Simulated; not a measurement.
**Single-point calculation of Zr₁₅BO₃₂ (part 2 of 2)**

Continued. System: Zr₁₅BO₃₂ (defect cell, 48 atoms in the cell). Method: DFT PBE, scalar-relativistic, plane waves, PAW, spin-polarised; cutoff 420 eV, 2×2×2 k-mesh, Gaussian smearing of 0.05 eV, collinear spins. The structure derives from an entry of the Crystallography Open Database.

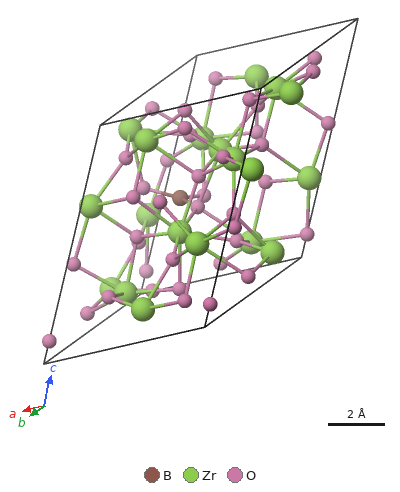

The structure as given in the input (ball-and-stick view of the cell of the calculation, seen at an oblique angle). An atom can appear more than once, as a periodic image.

## The program's output, continued
```
  k-point 1 ↑: bands = ["-37.1600", "-37.0526", "-37.0099", "-36.9761", "-36.9495", "-36.9244", "-36.8910", "-36.8662", "-36.8630", "-36.8519", "-36.8215", "-36.7755", "-36.7587", "-36.7432", "-36.7325", "-15.5850", "-15.5697", "-15.5201", "-15.5012", "-15.4935", "-15.4670", "-15.4602", "-15.4393", "-15.4060", "-15.3879", "-15.3564", "-15.3429", "-15.2921", "-15.2617", "-15.2401", "-15.1948", "-15.1811", "-15.1764", "-15.1574", "-15.1239", "-15.0911", "-15.0763", "-15.0717", "-15.0579", "-15.0348",
      "-15.0287", "-15.0012", "-14.9935", "-14.9792", "-14.9675", "-14.9590", "-14.9384", "-14.9194", "-14.9086", "-14.8934", "-14.8849", "-14.8719", "-14.8584", "-14.8331", "-14.8252", "-14.8104", "-14.7970", "-14.7833", "-14.7779", "-14.7702", "-7.9732", "-6.8253", "-6.7191", "-6.5912", "-6.4778", "-6.2249", "-6.1273", "-6.1024", "-6.0572", "-5.9944", "-5.9476", "-5.9179", "-5.9063", "-5.8147", "-5.7414", "-5.6761", "-5.5445", "-5.4520", "-5.4346", "-5.3579",
      "-5.3296", "-5.3109", "-5.2791", "-5.2407", "-5.2164", "-5.1839", "-5.1004", "-5.0759", "-5.0295", "-4.9209", "-4.9056", "-4.8797", "4.4042", "5.3619", "5.5664", "5.5785", "5.7177", "5.9370", "6.0049", "6.0489", "6.0824", "6.0919", "6.1124", "6.1751", "6.2265", "6.3054", "6.3539", "6.4190", "6.5011", "6.5543", "6.5630", "6.6658", "6.7094", "6.7823", "6.8481", "6.8847", "6.9475", "7.0166", "7.1483", "7.1800",
      "7.2183", "7.2526", "7.2687", "7.3196", "7.4113", "7.4370", "7.4839", "7.5084", "7.5728", "7.6170", "7.6983", "7.7320", "7.7980", "7.8615", "7.9391", "8.0158", "8.0570", "8.1209", "8.1839", "8.2221", "8.2902", "8.3088", "8.3567", "8.3783", "8.5016", "8.5121", "8.6024", "8.6321", "8.6443", "8.7209", "8.7373", "8.7916", "8.8389", "8.8742", "8.9264", "8.9818", "9.0173", "9.0464", "9.0908", "9.1304",
      "9.2014", "9.2191", "9.2775", "9.3014", "9.3688", "9.3725", "9.4434", "9.4776", "9.5824", "9.6543", "9.7070", "9.7716", "9.7982", "9.8500", "9.8841", "9.9231", "9.9885", "10.0107", "10.0474", "10.0503", "10.1556", "10.1738", "10.2101", "10.2562", "10.2810", "10.3552", "10.3641", "10.4833", "14.6309", "14.7025", "14.8501", "14.8813", "14.9211", "15.0186", "15.0911", "15.1216", "15.1526", "15.2426", "15.3071", "15.3378",
      "15.3907", "15.4499", "15.5205", "15.6049", "15.6404", "15.6636"]
  k-point 2 ↑: bands = ["-37.1600", "-37.0525", "-37.0098", "-36.9761", "-36.9497", "-36.9242", "-36.8912", "-36.8663", "-36.8627", "-36.8522", "-36.8212", "-36.7757", "-36.7586", "-36.7429", "-36.7328", "-15.5802", "-15.5592", "-15.5412", "-15.4940", "-15.4878", "-15.4805", "-15.4574", "-15.4302", "-15.4080", "-15.3864", "-15.3612", "-15.3472", "-15.3112", "-15.2765", "-15.2340", "-15.1996", "-15.1791", "-15.1513", "-15.1352", "-15.1173", "-15.0872", "-15.0857", "-15.0747", "-15.0558", "-15.0420",
      "-15.0182", "-15.0002", "-14.9970", "-14.9843", "-14.9648", "-14.9484", "-14.9347", "-14.9210", "-14.9062", "-14.8923", "-14.8860", "-14.8704", "-14.8613", "-14.8505", "-14.8434", "-14.8131", "-14.8048", "-14.7808", "-14.7783", "-14.7517", "-7.9717", "-6.8086", "-6.7917", "-6.5490", "-6.4140", "-6.3102", "-6.1872", "-6.0359", "-6.0067", "-5.9923", "-5.9406", "-5.8974", "-5.8640", "-5.8243", "-5.8057", "-5.6403", "-5.6026", "-5.4759", "-5.4449", "-5.3650",
      "-5.3339", "-5.2825", "-5.2762", "-5.2362", "-5.1993", "-5.1596", "-5.1326", "-5.1038", "-4.9948", "-4.9226", "-4.9110", "-4.8781", "4.3777", "5.3728", "5.5351", "5.6912", "5.8528", "5.9613", "6.0163", "6.0691", "6.0831", "6.1136", "6.1633", "6.2451", "6.2636", "6.3126", "6.3390", "6.3526", "6.4110", "6.4855", "6.5115", "6.6240", "6.6454", "6.7324", "6.8090", "6.8435", "6.9671", "7.0151", "7.0473", "7.0904",
      "7.1653", "7.2035", "7.2572", "7.3239", "7.3818", "7.4197", "7.4762", "7.5015", "7.5215", "7.5906", "7.6955", "7.7344", "7.8636", "7.9182", "7.9778", "8.0196", "8.0717", "8.1448", "8.2285", "8.2394", "8.3010", "8.3581", "8.4121", "8.4208", "8.4749", "8.5457", "8.5502", "8.6349", "8.6761", "8.7374", "8.8205", "8.8385", "8.8938", "8.9403", "8.9910", "9.0207", "9.0628", "9.1063", "9.1545", "9.1900",
      "9.2008", "9.2262", "9.2724", "9.2987", "9.3801", "9.4003", "9.4204", "9.4504", "9.4715", "9.6019", "9.6297", "9.6808", "9.7372", "9.7830", "9.9057", "9.9347", "9.9678", "10.0515", "10.0542", "10.0784", "10.1515", "10.1595", "10.1805", "10.2328", "10.2540", "10.3500", "10.3652", "10.4393", "14.5781", "14.6993", "14.8048", "14.8553", "14.9225", "15.0135", "15.0860", "15.1370", "15.2603", "15.2700", "15.3235", "15.3940",
      "15.4034", "15.4826", "15.5353", "15.5669", "15.6144", "15.6414"]
  k-point 7 ↓: bands = ["-37.1611", "-37.0531", "-37.0104", "-36.9793", "-36.9510", "-36.9249", "-36.8912", "-36.8684", "-36.8634", "-36.8541", "-36.8223", "-36.7766", "-36.7605", "-36.7464", "-36.7340", "-15.6008", "-15.5929", "-15.5454", "-15.5090", "-15.4963", "-15.4557", "-15.4319", "-15.4096", "-15.3896", "-15.3778", "-15.3278", "-15.3224", "-15.2885", "-15.2561", "-15.2311", "-15.2204", "-15.1988", "-15.1871", "-15.1582", "-15.1473", "-15.1290", "-15.1040", "-15.0821", "-15.0669", "-15.0346",
      "-15.0232", "-15.0070", "-14.9813", "-14.9630", "-14.9590", "-14.9428", "-14.9207", "-14.9143", "-14.8959", "-14.8935", "-14.8755", "-14.8699", "-14.8689", "-14.8520", "-14.8393", "-14.8156", "-14.8069", "-14.7912", "-14.7787", "-14.7661", "-7.9090", "-6.7762", "-6.5533", "-6.3818", "-6.3104", "-6.2839", "-6.2415", "-6.1672", "-6.1472", "-6.0978", "-6.0486", "-5.8795", "-5.8398", "-5.7884", "-5.7268", "-5.7051", "-5.5551", "-5.4793", "-5.3900", "-5.3214",
      "-5.2595", "-5.2348", "-5.2046", "-5.1767", "-5.1215", "-5.1063", "-5.0811", "-5.0134", "-4.9759", "-4.9355", "-4.7970", "-4.6414", "4.3816", "5.4526", "5.6033", "5.6938", "5.8315", "5.8331", "5.9832", "6.0093", "6.1376", "6.2417", "6.2777", "6.3342", "6.3705", "6.4398", "6.4857", "6.5340", "6.5621", "6.6021", "6.6417", "6.6847", "6.7058", "6.7409", "6.7882", "6.8144", "6.8251", "6.8665", "6.9379", "6.9815",
      "7.0592", "7.1406", "7.1816", "7.2196", "7.2923", "7.3404", "7.4059", "7.4747", "7.5217", "7.6284", "7.7933", "7.8471", "7.9545", "8.0059", "8.0251", "8.0292", "8.1272", "8.1518", "8.2153", "8.2587", "8.3004", "8.3638", "8.3856", "8.4202", "8.4818", "8.4938", "8.5869", "8.6540", "8.6744", "8.7024", "8.7521", "8.7750", "8.8202", "8.8683", "8.9653", "8.9719", "9.0582", "9.0998", "9.1249", "9.1494",
      "9.2181", "9.2416", "9.2676", "9.3438", "9.3982", "9.4781", "9.5527", "9.6523", "9.6953", "9.7526", "9.7728", "9.8157", "9.8406", "9.8859", "9.9371", "9.9877", "9.9916", "10.0946", "10.1512", "10.1881", "10.2601", "10.3106", "10.3303", "10.3670", "10.4053", "10.5082", "10.5722", "10.7426", "14.5633", "14.6706", "14.7080", "14.8066", "14.8927", "14.9346", "15.0492", "15.0832", "15.1733", "15.2135", "15.2669", "15.3509",
      "15.4298", "15.4951", "15.5594", "15.6075", "15.6648", "15.7001"]
--- Löwdin populations: 48 sites ---
  site symbol       q [e]    m [muB]
     0      B      2.4189    -0.0071
     1     Zr     10.5610    -0.0010
     2     Zr     10.5729    -0.0004
     3     Zr     10.5633    -0.0065
     4     Zr     10.5403    -0.0044
     5     Zr     10.5444    -0.0038
     6     Zr     10.5422    -0.0017
     7     Zr     10.5259    -0.0041
     8     Zr     10.5766    -0.0126
     9     Zr     10.5594    -0.0012
    10     Zr     10.5584    -0.0052
    11     Zr     10.5558    -0.0095
    12     Zr     10.5403    -0.0097
    13     Zr     10.5398    -0.0021
    14     Zr     10.5622    -0.0009
    15     Zr     10.5717    -0.0030
    16      O      6.5699     0.1932
    17      O      6.6680     0.0036
    18      O      6.6643     0.0042
    19      O      6.6412     0.0708
    20      O      6.6849     0.0189
    21      O      6.6782     0.0066
    22      O      6.6552     0.0157
    23      O      6.6699     0.0164
    24      O      6.6378     0.1218
    25      O      6.6564     0.0047
    26      O      6.6687     0.0056
    27      O      6.5357     0.1627
    28      O      6.5618     0.0176
    29      O      6.6452     0.0150
    30      O      6.6650     0.0059
    31      O      6.6771     0.0059
    32      O      6.6198     0.0796
    33      O      6.6565     0.0175
    34      O      6.6580     0.0038
    35      O      6.6450     0.0028
    36      O      6.5717     0.0082
    37      O      6.6757     0.0047
    38      O      6.6707     0.0004
    39      O      6.6519     0.0014
    40      O      6.6776     0.0025
    41      O      6.5930     0.0078
    42      O      6.6592     0.0054
    43      O      6.6823     0.0023
    44      O      6.6113     0.0375
    45      O      6.6502     0.0264
    46      O      6.6792     0.0018
    47      O      6.6700     0.0021
  spilling = 0.004309 (of n_electrons = 375.000000)
--- Band densities, each state counted as filled ---
  window                                       electrons  max residual (eV)  cut levels
  e_range: [-0.25, 0.25]             2.250000 + 4.125000             7.5e-7           0
  e_range: [-1.2, 0]               22.000000 + 22.125000             9.6e-7           0
  e_range: [0, 1.2]                  0.125000 + 0.750000             6.8e-7           0
```

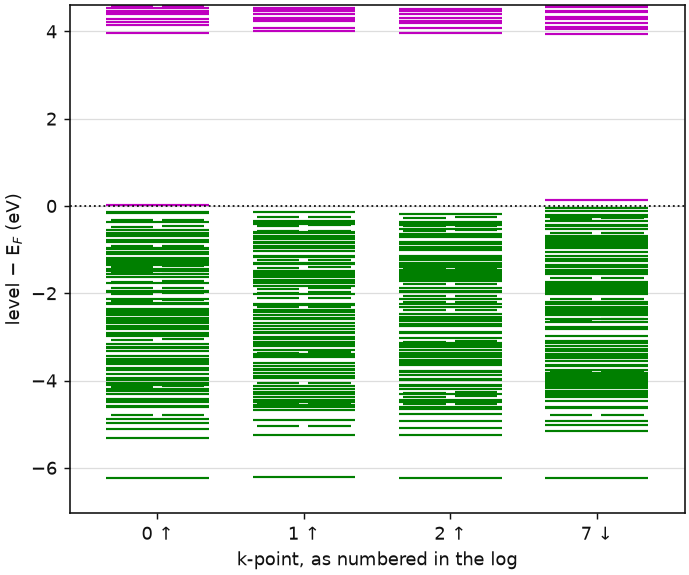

Kohn–Sham levels near the Fermi level (dotted) at the few k-points that the log prints; levels within 0.02 eV of each other stand side by side. The system is metallic on the full mesh.

This output came from the following input.

## The input
```yaml
crystal:
  lattice:
    - [-5.26, 5.068, 5.077]
    - [5.26, -5.068, 5.077]
    - [5.26, 5.068, -5.077]
  atoms:
    - { symbol: B, position: [0.7124463184, 0.3344053831, 0.4559445145] }
    - { symbol: Zr, position: [0.2484283973, 0.8688021551, 0.3498596569] }
    - { symbol: Zr, position: [0.2390971429, 0.3585830949, 0.8508625205] }
    - { symbol: Zr, position: [0.7457737222, 0.860044168, 0.8563103167] }
    - { symbol: Zr, position: [0.2759082469, 0.1487224337, 0.1494423777] }
    - { symbol: Zr, position: [0.7625474875, 0.6381289138, 0.1543945344] }
    - { symbol: Zr, position: [0.7623517379, 0.1368022098, 0.6553098095] }
    - { symbol: Zr, position: [0.2610620446, 0.6369530008, 0.6369080632] }
    - { symbol: Zr, position: [0.0128002137, 0.1136190084, 0.3670615916] }
    - { symbol: Zr, position: [0.5131875207, 0.6192591617, 0.3667038675] }
    - { symbol: Zr, position: [0.5151743905, 0.1150897088, 0.8700087545] }
    - { symbol: Zr, position: [0.0020208032, 0.6073383508, 0.8668056408] }
    - { symbol: Zr, position: [0.9912814381, 0.3925866177, 0.1342088196] }
    - { symbol: Zr, position: [0.4895315199, 0.893678292, 0.1195210331] }
    - { symbol: Zr, position: [0.4927308993, 0.3917190682, 0.6396554686] }
    - { symbol: Zr, position: [0.9918534437, 0.8910833715, 0.6275782607] }
    - { symbol: O, position: [0.9455167826, 0.2792451785, 0.2908939238], spin: 0.16 }
    - { symbol: O, position: [0.4302369793, 0.7806926581, 0.2858122563] }
    - { symbol: O, position: [0.3929387552, 0.247982549, 0.7694272415] }
    - { symbol: O, position: [0.9085002104, 0.7574981757, 0.777900995], spin: 0.06 }
    - { symbol: O, position: [0.2486889667, 0.3817661944, 0.2187863502], spin: 0.02 }
    - { symbol: O, position: [0.7334916399, 0.8936946516, 0.2080069915], spin: 0.01 }
    - { symbol: O, position: [0.724689284, 0.3711656386, 0.732664895], spin: 0.01 }
    - { symbol: O, position: [0.2156999724, 0.8590850821, 0.7050024075], spin: 0.01 }
    - { symbol: O, position: [0.9905537786, 0.0160084635, 0.0994383257], spin: 0.11 }
    - { symbol: O, position: [0.4781709134, 0.5181167715, 0.0933002662] }
    - { symbol: O, position: [0.4818330141, 0.0112232978, 0.6015297077] }
    - { symbol: O, position: [0.9022225671, 0.4639286169, 0.5656885063], spin: 0.1 }
    - { symbol: O, position: [0.6585487732, 0.1492924044, 0.40414511], spin: 0.01 }
    - { symbol: O, position: [0.1777018191, 0.6359877936, 0.3947492129], spin: 0.01 }
    - { symbol: O, position: [0.1564255144, 0.1267243881, 0.8953354918], spin: 0.01 }
    - { symbol: O, position: [0.661980134, 0.6294056898, 0.9015362667], spin: 0.01 }
    - { symbol: O, position: [0.7276129657, 0.380590485, 0.0835141856], spin: 0.07 }
    - { symbol: O, position: [0.2316972784, 0.8859603817, 0.1129023324], spin: 0.02 }
    - { symbol: O, position: [0.2314492471, 0.3867776569, 0.62001157] }
    - { symbol: O, position: [0.7312665627, 0.8860213649, 0.6237992671] }
    - { symbol: O, position: [0.564764165, 0.3718832485, 0.4068166776], spin: 0.01 }
    - { symbol: O, position: [0.0267259422, 0.8714117779, 0.3843849519] }
    - { symbol: O, position: [0.0191932282, 0.3653778621, 0.8874340268] }
    - { symbol: O, position: [0.512689476, 0.8594876146, 0.8717123783] }
    - { symbol: O, position: [0.277918335, 0.143300917, 0.4006006873] }
    - { symbol: O, position: [0.7632427519, 0.6616753336, 0.3964805603], spin: 0.01 }
    - { symbol: O, position: [0.7737027693, 0.128971728, 0.9057080895] }
    - { symbol: O, position: [0.2521407923, 0.6333800168, 0.8851637148] }
    - { symbol: O, position: [0.4674478661, 0.1040411979, 0.0775415842], spin: 0.03 }
    - { symbol: O, position: [0.99015908, 0.6241575293, 0.1006294728], spin: 0.02 }
    - { symbol: O, position: [0.9723152056, 0.1140951694, 0.5905014506] }
    - { symbol: O, position: [0.4801320157, 0.6095317645, 0.5925321852] }
magnetization:
  spin_polarized: true
basis:
  ecutwfc: 420
  fft_grid_basis: typed
kpoints:
  mp_grid: { grid: [2, 2, 2] }
hamiltonian:
  xc: pbe
  pseudopotentials: { kind: paw }
scf:
  occupations: { method: gaussian, width: 0.05 }
  n_extra_bands: 18
output:
  forces: true
  stress: false
  eigenvalues: true
  bader: false
  write_density: false
  volumetric_format: npy
  populations: true
  band_densities:
    - { e_range: [-0.25, 0.25] }
    - { e_range: [-1.2, 0.0] }
    - { e_range: [0.0, 1.2] }
  dos:
    e_range: [-30, 8]
    de: 0.02
    method: { smearing: { sigma: 0.03, scheme: gaussian } }
    projected: { site_lists: { B: [B], O: [O], Zr: [Zr] } }
checkpoint:
  read: start.run
  write: ck
  compress: false
  write_wavefunctions: false
  write_every: 100000
```

Run as:
```bash
dft run input.yaml --threads 4 --pin off --max-ram 10240MiB --backend cpu --events-out ev --progress --plain --runs-dir out
```

## Results in brief

```tsv
quantity	value
outcome	converged
electrons treated	375
free energy	−81148.1774 eV
Fermi energy	10.615 eV
gap on the k-point mesh	none (metallic)
net moment of the cell	0.80 μB
integrated absolute moment	0.91 μB
largest force (length of the vector)	0.059 eV/Å
hardware	4 threads of Intel Xeon (Granite Rapids), 32 GiB of memory available, shared host
wall time	66 s (CPU time 4.3 min)
peak memory	3.5 GiB
```

## Notes

Notes on the run: no lower state was ruled out.
